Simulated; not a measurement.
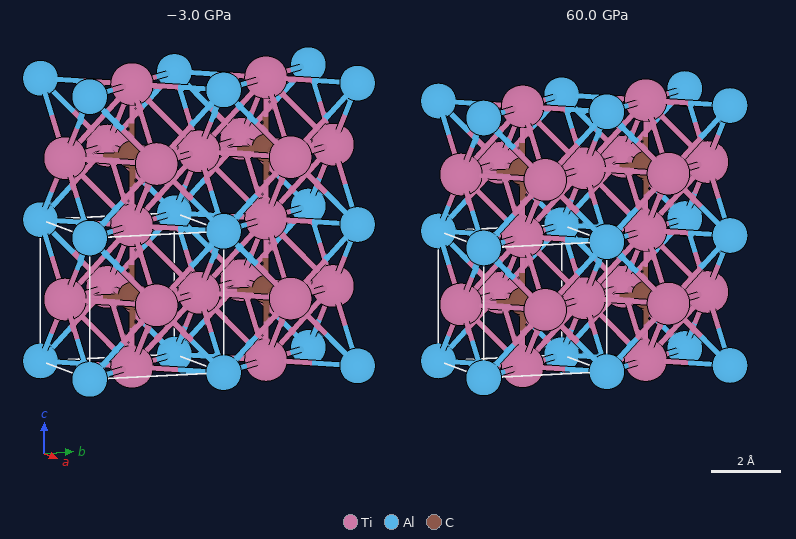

A crystal of Ti₃AlC (set up in Pm-3m), relaxed (cell and atoms) at several target pressures. The picture shows the first and the last member. The picture is a ball-and-stick view of the cell of the calculation, repeated 1 × 2 × 2 with one cell outlined, seen slightly off an axis.

Computed with an electronic-structure code: DFT PBEsol, scalar-relativistic, plane waves, PAW. Set-up: plane-wave cutoff 420 eV; k-point mesh 8 × 8 × 8 at −3.0 to 15.0, 10 × 10 × 10 at 30.0 and 60.0 GPa; occupations gaussian; smearing width 0.1 eV; no spin polarisation; cell and atoms relaxed; force threshold 0.008 eV/Å.

| pressure (GPa) | volume (Å³/atom) | a (Å) |
| --- | --- | --- |
| −3.0 | 14.472 | 4.167 |
| 0.0 | 14.200 | 4.141 |
| 3.0 | ? | ? |
| 8.0 | 13.576 | 4.079 |
| 15.0 | 13.126 | 4.034 |
| 30.0 | 12.347 | 3.952 |
| 60.0 | 11.246 | 3.831 |

Estimate the missing row from the others, and compare with the calculation.

Murnaghan's form V = V₀(1 + B′P/B₀)^(−1/B′), with V₀ = 14.200 Å³ from the row at zero pressure, fits the other rows with B₀ = 165 GPa and B′ = 3.56 (largest miss 0.005 Å³). At 3.0 GPa it gives 14.200 × (1 + 3.56 × 3.0/165)^(−1/3.56) = 13.952 Å³ per atom. The calculation gives 13.947 Å³/atom (a = 4.116 Å). The estimate is 0.005 Å³/atom too high. From the first member to the last: Ti–Ti 2.947 → 2.709 Å, Al–Ti 2.947 → 2.709 Å, C–Ti 2.084 → 1.916 Å.

The whole series:

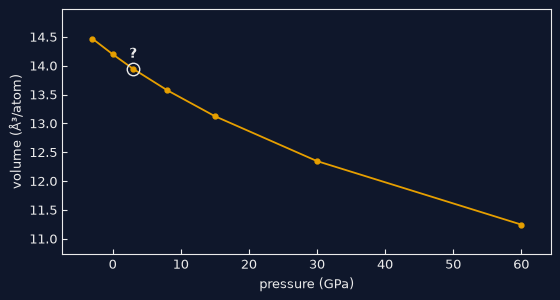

Time and hardware: 7 of the runs behind this (inputs of 5 atoms) took 8.4 to 21 s of wall time each (median 14 s), on 1 to 2 threads of Arm Neoverse V2 or Intel Xeon Platinum 8375C (Ice Lake). Among them: PBEsol cell relaxation, 8.4 s on 2 threads. Launch command of the longest: `dft run input.yaml --threads 1 --pin off --max-ram 2560MiB --backend cpu --events-out ev --progress --plain --runs-dir out`. The hosts were shared with other jobs. The program was a development build.
